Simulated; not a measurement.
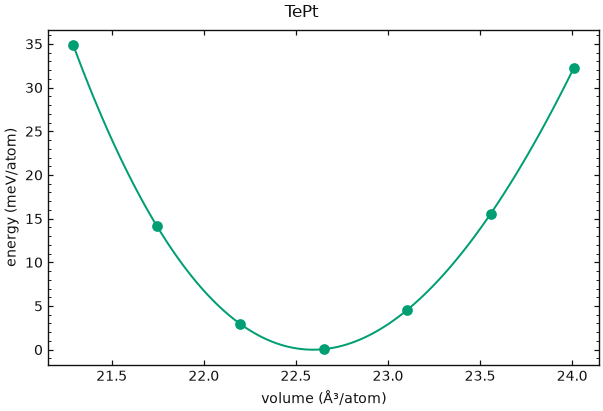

The figure shows the energy against volume for TePt, space group R-3m (No. 166).

Cell as given: a = 7.043 Å, b = 7.043 Å, c = 7.043 Å, α = 32.68°, β = 32.68°, γ = 32.68°; 4 atoms.

How it was computed, with an electronic-structure code: plane-wave DFT, no spin polarisation; energies at scaled volumes of the given cell, shape and fractions fixed, counted from the fit's minimum, third-order Birch-Murnaghan fit. Level: PBEsol.

k mesh 8×8×8; occupations Fermi–Dirac; smearing width 0.05 eV; potentials built-in PAW; wave cutoff 420 eV; density cutoff 1680 eV.

> What equilibrium volume and bulk modulus follow from the curve?

A third-order Birch–Murnaghan fit gives V0 = 22.59 Å³/atom, B0 = 132 GPa and B′ = 5.2.

Note: spin-orbit coupling left out, heavy elements; the atomic fractions, and in a volume scan the shape, are frozen while scaling, which makes layered, chain and framework solids too stiff.

The computed values:

```json
{"volume (Å³/atom)": "21.29", "energy (meV/atom)": "34.84"}
{"volume (Å³/atom)": "21.75", "energy (meV/atom)": "14.18"}
{"volume (Å³/atom)": "22.20", "energy (meV/atom)": "2.95"}
{"volume (Å³/atom)": "22.65", "energy (meV/atom)": "0.06"}
{"volume (Å³/atom)": "23.10", "energy (meV/atom)": "4.54"}
{"volume (Å³/atom)": "23.56", "energy (meV/atom)": "15.54"}
{"volume (Å³/atom)": "24.01", "energy (meV/atom)": "32.29"}
```

Timing: a run of the PBEsol equation of state behind this (4 atoms in its input) needed 59 s of wall time on one thread of Intel Xeon at 2.3 GHz. The host was shared, so the time is rough. The program was a development build.
